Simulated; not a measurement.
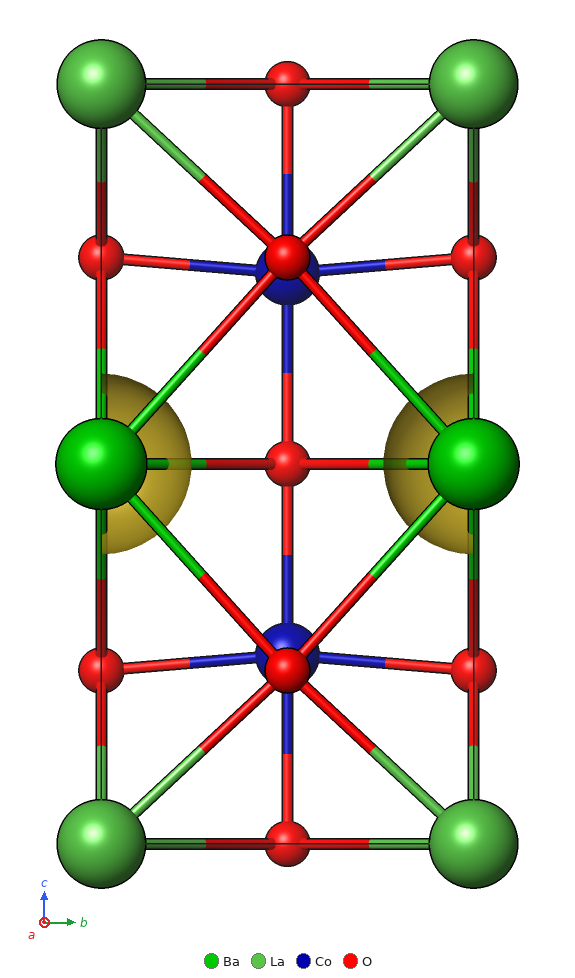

BaLaCo2O6. Density of the Kohn–Sham states from −11.4 to −10.3 eV about the Fermi level (a separate group of bands), scaled to one electron a cell: yellow surface at 0.1 1/Å³, in the conventional cell seen along the a axis.

Space group P4/mmm; the calculation finds a residual pressure of about −10 GPa at this fixed cell; spin-polarised. It comes out metallic at this level (no Hubbard term), which in such compounds can be an artefact. Net moment 4.2 μB in the 10-atom cell of the calculation; other magnetic orders weren't tried. The cell comes from a database of computed structures, not from a measurement.

The calculation used DFT PBEsol, scalar-relativistic, plane waves, PAW.

Core electrons are frozen (PAW), so the fields are smoothed inside the atomic spheres.

```cif
data_structure
_symmetry_space_group_name_H-M 'P 1'
_symmetry_Int_Tables_number 1
_cell_length_a 3.8856
_cell_length_b 3.8856
_cell_length_c 7.9308
_cell_angle_alpha 90.000
_cell_angle_beta 90.000
_cell_angle_gamma 90.000
_cell_volume 119.74
loop_
_atom_site_label
_atom_site_type_symbol
_atom_site_fract_x
_atom_site_fract_y
_atom_site_fract_z
_atom_site_occupancy
Ba1 Ba 0.00000 0.00000 0.50000 1
La1 La 0.00000 0.00000 0.00000 1
Co1 Co 0.50000 0.50000 0.75122 1
Co2 Co 0.50000 0.50000 0.24878 1
O1 O 0.50000 0.50000 0.50000 1
O2 O 0.50000 0.00000 0.77182 1
O3 O 0.00000 0.50000 0.77182 1
O4 O 0.50000 0.00000 0.22818 1
O5 O 0.50000 0.50000 0.00000 1
O6 O 0.00000 0.50000 0.22818 1
```

Describe these states.

Löwdin projections on the PAW files' atomic orbitals give Ba 5p (90 %). In space (atomic cells sized by Bader volumes) the density divides as Ba about 90 %, O about 10 %, La little and Co little. It nearly vanishes midway along the shortest Co–O contact. It nearly vanishes midway along the shortest La–O contact. The group holds 6 electrons when full, in the cell of the calculation (10 atoms). Little of the density lies between the atoms' surroundings.

Time and hardware: of two timed runs behind this (inputs of 10 atoms), the shorter took 89 s of wall time and the longer 2.9 min, on 2 threads of Arm Neoverse N1. Launch command: `dft run input.yaml --threads 2 --pin off --max-ram 4096MiB --backend cpu --events-out ev --progress --plain --runs-dir out`. The hosts were shared, and the program was a development build.
